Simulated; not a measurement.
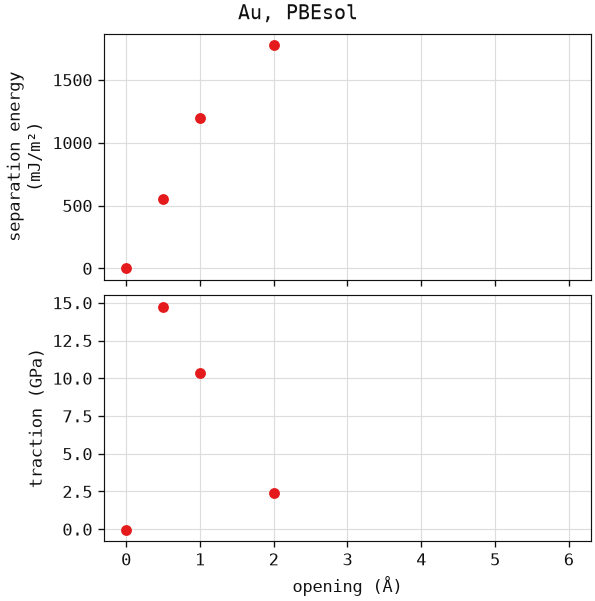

The plot gives the computed separation energy and traction against opening for Au, space group P6_3/mmc (No. 194).

Structure:
```yaml
crystal:
  lattice:
    - [-1.43260, -2.48133, 0.00000]
    - [1.43260, -2.48133, 0.00000]
    - [0.00000, 0.00000, 9.58116]
  atoms:
    - { symbol: Au, position: [0.66667, 0.66667, 0.12500] }
    - { symbol: Au, position: [0.66667, 0.66667, 0.62500] }
    - { symbol: Au, position: [0.33333, 0.33333, 0.87500] }
    - { symbol: Au, position: [0.33333, 0.33333, 0.37500] }
```

Method: rigid opening of a crystal across a plane by lengthening cell vector c along the normal, one cut a cell, unrelaxed, by plane-wave density functional theory with PAW datasets, free energies less that of the undisturbed cell; scalar-relativistic. Level: PBEsol, no spin polarisation.

```tsv
setting	value
wave cutoff	420 eV
k mesh	24×24×6
occupations	Gaussian
smearing width	0.15 eV
k shift	(0, 0, 0) (mesh steps)
start	relaxed
height of the cut	0 (fraction of cell vector c)
```

The points at opening 3.0 Å and 6.0 Å are left out of the plot. What values does the calculation give there?

| opening (Å) | separation energy (mJ/m²) | traction (GPa) |
| --- | --- | --- |
| 3.0 | 1883.4 | 0.34 |
| 6.0 | 1900.1 | 0.00 |

Time and hardware: 6 of the runs behind this (PBEsol single point; inputs of 4 atoms) needed 17 to 60 s of wall time each (median 39 s), on 2 threads of Arm Neoverse V1. Launch command: `dft run input.yaml --threads 2 --pin off --max-ram 5120MiB --backend cpu --events-out ev --progress --plain --runs-dir out`. The hosts were shared, and the program was a development build.
